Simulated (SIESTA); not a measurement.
**A series of single points on SiC**

System: SiC (4 atoms in the cell).
Method: Kohn-Sham DFT of a periodic cell, LDA, PseudoDojo 0.4 standard, converted to PSML, no spin polarisation (SIESTA 5.4.2).

The 7 runs differ only in the geometry, by an even scaling of the cell at fixed fractional positions. The structure derives from an entry of the Crystallography Open Database.

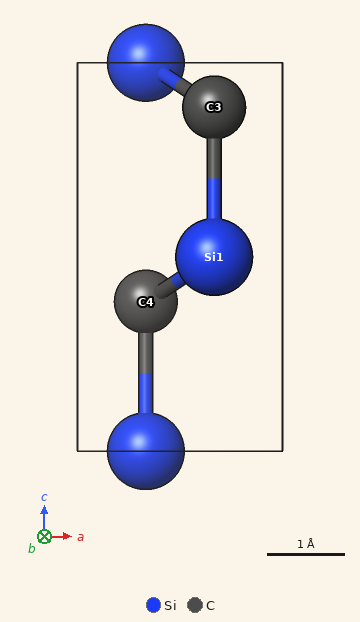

Figure 1. The structure of run 4 (ball-and-stick view of the cell of the calculation, along the b axis; atoms are numbered from 1 in the order of the input). An atom can appear more than once, as a periodic image.

### Input of run 4
```
SystemName                      Moissanite
SystemLabel                     SiC
NumberOfSpecies                 2
NumberOfAtoms                   4
%block ChemicalSpeciesLabel
  1  14 Si
  2   6 C
%endblock ChemicalSpeciesLabel

LatticeConstant                 1.0 Ang
%block LatticeVectors
     3.0760000000     0.0000000000     0.0000000000
    -1.5380000000     2.6638941420     0.0000000000
     0.0000000000     0.0000000000     5.0480000000
%endblock LatticeVectors
AtomicCoordinatesFormat         Fractional
%block AtomicCoordinatesAndAtomicSpecies
     0.6666666667     0.3333333333     0.5000000000  1  Si
     0.3333333333     0.6666666667     0.0000000000  1  Si
     0.6666666667     0.3333333333     0.8850000000  2  C
     0.3333333333     0.6666666667     0.3850000000  2  C
%endblock AtomicCoordinatesAndAtomicSpecies

%block kgrid.MonkhorstPack
   10   0   0  0.0
    0  10   0  0.0
    0   0   5  0.0
%endblock kgrid.MonkhorstPack
XC.Functional                   LDA
XC.Authors                      PW92
PAO.BasisSize                   DZP
PAO.EnergyShift                 0.003 Ry
Mesh.Cutoff                     500 Ry
OccupationFunction              FD
ElectronicTemperature           0.05 eV
MaxSCFIterations                120
SCF.MustConverge                false
SCF.Mixer.Method                Pulay
SCF.Mixer.Weight                0.25
SCF.Mixer.History               8
SCF.DM.Tolerance                5.0e-05
SCF.H.Tolerance                 1.0e-03 eV
WriteForces                     true
Charge.Mulliken                 end
```

Command:
```bash
siesta < SiC.fdf > SiC.out 2>&1
```

Run 5 differs from it as follows:
```diff
-     3.0760000000     0.0000000000     0.0000000000
-    -1.5380000000     2.6638941420     0.0000000000
-     0.0000000000     0.0000000000     5.0480000000
+     3.0963714546     0.0000000000     0.0000000000
+    -1.5481857273     2.6815363392     0.0000000000
+     0.0000000000     0.0000000000     5.0814314379
```

### Results, with one run withheld

```csv
run,volume per atom (Å³),"free energy per atom, from the lowest run given (meV)",pressure (GPa),gap on the mesh (eV)
1,9.721,22.63,13.99,2.23
2,9.927,8.31,8.31,2.26
3,10.134,0.99,3.14,2.30
4,10.341,0.00,−1.52,2.33
5,10.548,?,?,?
6,10.755,14.67,−9.56,2.36
7,10.961,29.29,−13.02,2.32
```

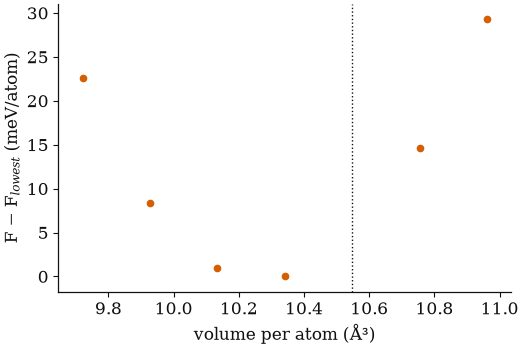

Figure 2. Free energy per atom of the runs given; the dotted line marks run 5.

What should run 5 give?

A cubic polynomial in V^(−2/3) (the Birch–Murnaghan form), fitted to the 6 runs given, misses them by at most 0.02 meV per atom. With x = V^(−2/3) − 0.21136 Å⁻², it reads F = −0.32365 − 202.09 x + 3.6744e+05 x² − 44905 x³ (meV per atom). At run 5 it gives 4.73 meV per atom, and the run itself gives 4.74. The slope of the fit gives a pressure −dF/dV of −5.76 GPa there, and the run prints −5.73 GPa. The fit has its minimum at 10.271 Å³ per atom, where V d²F/dV² gives 228 GPa. Cell shape and fractional positions are held, so this is the stiffness under even scaling; the relaxed bulk modulus wasn't computed. The gap on the mesh lies between 2.23 eV (run 1) and 2.36 eV (run 6); run 5 has 2.36 eV. These are gaps of this functional on this mesh, which can miss the band edges; they aren't the measured gap.

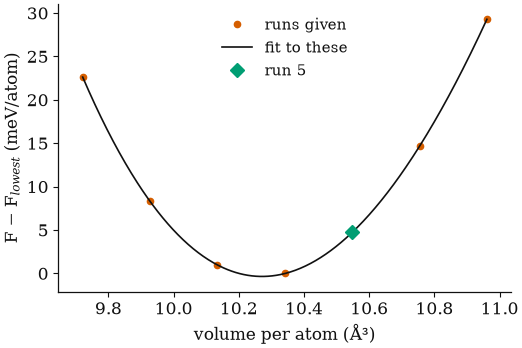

Figure 3. The fit and the withheld run.

### Some lines of the output (run 5)
```
[...]
outcell: Cell volume (Ang**3)        :     42.1913
stepf: Fermi-Dirac step function
siesta: Etot    =      -556.413674
siesta: FreeEng =      -556.413674
        iscf     Eharris(eV)        E_KS(eV)     FreeEng(eV)     dDmax    Ef(eV) dHmax(eV)
siesta: E_KS(eV) =             -560.7353
siesta: E_KS - E_eggbox =      -560.7353
siesta: Etot    =      -560.735347
siesta: FreeEng =      -560.735347
siesta:         Fermi =      -5.798579
siesta: Cell volume =         42.191291 Ang**3
    Orbital volume contribution        =           3.446161 eV
```

Notes: Points of doubt noted for this run: mulliken charges of long orbitals. With a small basis of atomic orbitals these values can differ much from converged plane-wave results.

Cost: 7 timed runs behind this (LDA single point; inputs of 4 atoms) took 46 to 54 s of wall time each (median 48 s), on one thread of Intel Xeon 6975P-C (Granite Rapids). The hosts were shared with other jobs, which can slow a run.
